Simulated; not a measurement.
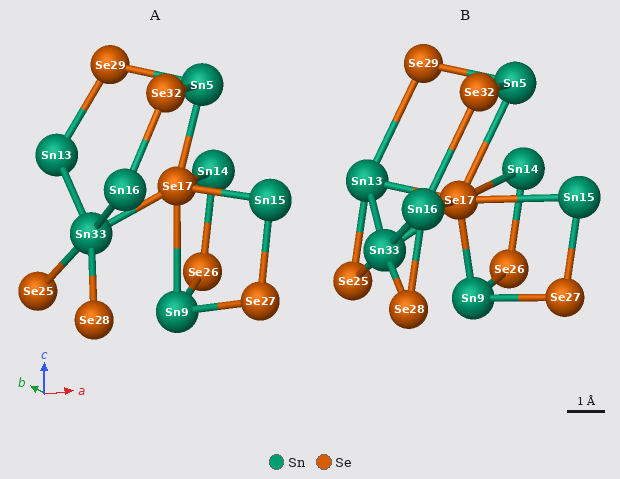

Two geometries of a defect cell of composition Sn$_{17}$Se$_{16}$, drawn at one scale. One is the start of a relaxation, the other its converged end. The picture is a ball-and-stick view of the atoms within 4.2 Å of the atom that moves most (axes of the conventional cell (2 times the calculation's cell) (origin shifted)), seen slightly off an axis. Lengths and directions refer to the drawn axes.

All numbers below come from an electronic-structure code, DFT PBE, scalar-relativistic, plane waves, PAW. Set-up: plane-wave cutoff 420 eV; k-point mesh 2 × 2 × 2; occupations gaussian; smearing width 0.01 eV; no spin polarisation; atoms relaxed in a fixed cell; force threshold 0.025 eV/Å; at most 45 steps.

Which geometry has the lower energy?

Structure A is the relaxed one. Case: Sn interstitial, charge +0, atoms relaxed at the host's cell. After 10 accepted moves (12 points after the start) the energy has fallen by 5.364 eV per cell of the calculation. The largest force component goes from 4.5 to 0.014 eV/Å. The line search rejected the trial steps at points 7, 10 of the run, counted from 0. The atom that moves furthest is Se17 (0.89 Å along [3 0 1]). By element the largest moves are Se 0.89 Å, Sn 0.79 Å. The lattice vectors keep their values. Some distances before and after: Sn13–Se25 2.786 → 3.748 Å, Sn13–Se17 2.822 → 3.643 Å, Sn9–Se17 2.786 → 3.494 Å, Sn5–Se17 3.543 → 2.861 Å. Bond angles that change, for instance: Se26–Sn9–Se27 96.3° → 104.3°.

Cost: the PBE relaxation behind this (33 atoms in its input) needed 13 min of wall time on 4 threads of Intel Xeon at 2.5 GHz (Skylake/Cascade Lake), with a peak memory of 5.3 GiB. Command: `dft run input.yaml --threads 4 --pin off --max-ram 10240MiB --backend cpu --events-out ev --progress --plain --runs-dir out`. The machine was shared with other jobs. The program was a development build.
